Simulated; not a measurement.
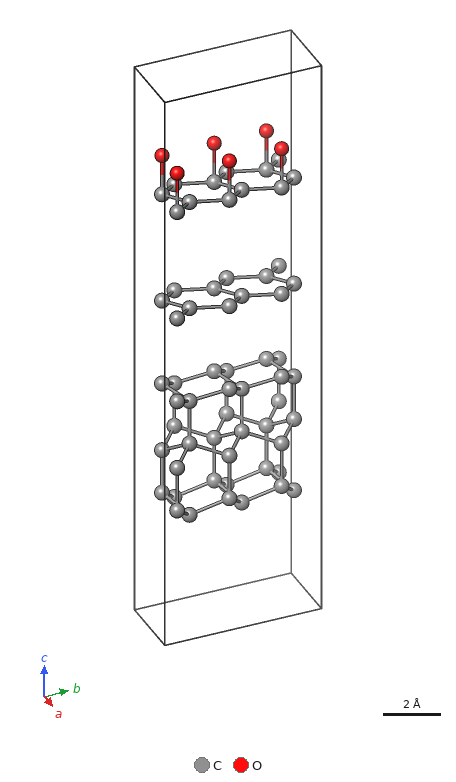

The starting structure (ball-and-stick view of the 2 × 3 repeat of the cell, with the vacuum cut short, seen slightly off an axis). An atom can appear more than once, as a periodic image. Near neighbours in the periodic cell (some may lie outside the picture): C has 3 C at 1.44 to 1.53 Å; C has 4 C at 1.49 to 1.56 Å; C has 3 C at 1.44 Å and 1 O at 1.42 Å; O has 1 C at 1.42 Å.

**Geometry relaxation of C$_{10}$O (part 1 of 5)**

- system: C$_{10}$O (slab, 11 atoms in the cell)
- method: DFT PBEsol, scalar-relativistic, plane waves, PAW, spin-polarised

The structure derives from an entry of the Crystallography Open Database. The input holds or restrains some coordinates. It belongs to a series of runs on one base structure; here: O put at a top C site.

**Input**
```yaml
crystal:
  lattice:
    - [2.4988149563, 0.0, 0.0]
    - [-1.2494074781, 2.1640372315, 0.0]
    - [0.0, 0.0, 27.8442861088]
  atoms:
    - { symbol: C, position: [0.3333333333, 0.6666666667, 0.3052690942] }
    - { symbol: C, position: [0.6666666667, 0.3333333333, 0.3240382868] }
    - { symbol: C, position: [0.6666666667, 0.3333333333, 0.3799852434] }
    - { symbol: C, position: [0.3333333333, 0.6666666667, 0.398754436] }
    - { symbol: C, position: [0.3333333333, 0.6666666667, 0.4547013927] }
    - { symbol: C, position: [0.6666666667, 0.3333333333, 0.4675208682] }
    - { symbol: C, position: [0.6666666667, 0.3333333333, 0.5763523093] }
    - { symbol: C, position: [0.3333333333, 0.6666666667, 0.5766645208] }
    - { symbol: C, position: [0.3333333333, 0.6666666667, 0.716043567] }
    - { symbol: C, position: [0.6666666667, 0.3333333333, 0.7160454443] }
    - { symbol: O, position: [0.6666666667, 0.3333333333, 0.76704334], spin: 2.0 }
basis:
  ecutwfc: 420
kpoints:
  mp_grid: { grid: [12, 12, 1] }
hamiltonian:
  xc: pbesol
scf:
  occupations: { method: gaussian, width: 0.05 }
output:
  forces: true
  eigenvalues: true
  populations: true
  write_density: true
  write_potential: true
  elf: true
  volumetric_format: npy
magnetization:
  spin_polarized: true
relax:
  adjacent_minimum: "off"
  f_tol: 0.03
  max_steps: 70
  constraints: [{ sites: [0, 1, 2, 3, 4] }]
efield:
  axis: 3
  dipole_correction: true
  ramp_width: 0.04
```

Hardware: 2 threads of Intel Xeon (Granite Rapids), 192 GiB of memory available, shared host.

Run as:
```bash
dft run input.yaml --threads 2 --pin off --max-ram 5120MiB --backend cpu --events-out ev --progress --plain --runs-dir out
```

**Output**
```
Engine: dft, x86_64-unknown-linux-gnu
Pseudopotentials: kind: paw
Pseudopotential: C, paw, valence charge 4, recommended cutoff 420 eV (normal), C.paw
Pseudopotential: O, paw, valence charge 6, recommended cutoff 420 eV (normal), O.paw
Functional definition: PBEsol
  exchange = pbesol_x
  correlation = pbesol_c
Crystal: 11 atoms, lattice volume = 150.569 Å³
Basis set: ecut = 420 eV, 2883 PW (Γ), exchange–correlation on 36×36×384 points (8 copies of the dense FFT grid, shifted against one another)
Bands: 35, of which v1, the nominal top of the filled ones, is band 23 counted from 1 (22 counted from 0)
Symmetry: 6 space group operations
k-points: 19 of 144 (time reversal used)
Non-local potential: C, projectors of the file, l = 0: 2, l = 1: 2, l = 2: 1
Non-local potential: O, projectors of the file, l = 0: 2, l = 1: 2, l = 2: 1
PAW form: soft (Blöchl's): semilocal exchange-correlation on the pseudo side does not see the compensation charge
PAW frozen core: C, regenerated for the run's functional, and the local potential with it (the file was generated under x = pbe(κ = 0.804, μ = 0.2195149727645171), c = pbe(β = 0.06672455060314922))
PAW frozen core: O, regenerated for the run's functional, and the local potential with it (the file was generated under x = pbe(κ = 0.804, μ = 0.2195149727645171), c = pbe(β = 0.06672455060314922))
PAW one-centre angular grid: C, 110 points (default); XC on 64 Gauss nodes
PAW one-centre angular grid: O, 110 points (default); XC on 64 Gauss nodes
Starting moments: Σ|m| = 2 μB on 1 of 11 sites
Initial wavefunctions: pseudopotential atomic-orbital guess
Functional: x = pbesol(κ = 0.804, μ = 0.12345679012345678), c = pbesol(β = 0.046)
```

The PBEsol relaxation behind this (11 atoms in its input) took 2 min of wall time on 2 threads of Intel Xeon 6975P-C (Granite Rapids). The machine was shared, and the program was a development build.
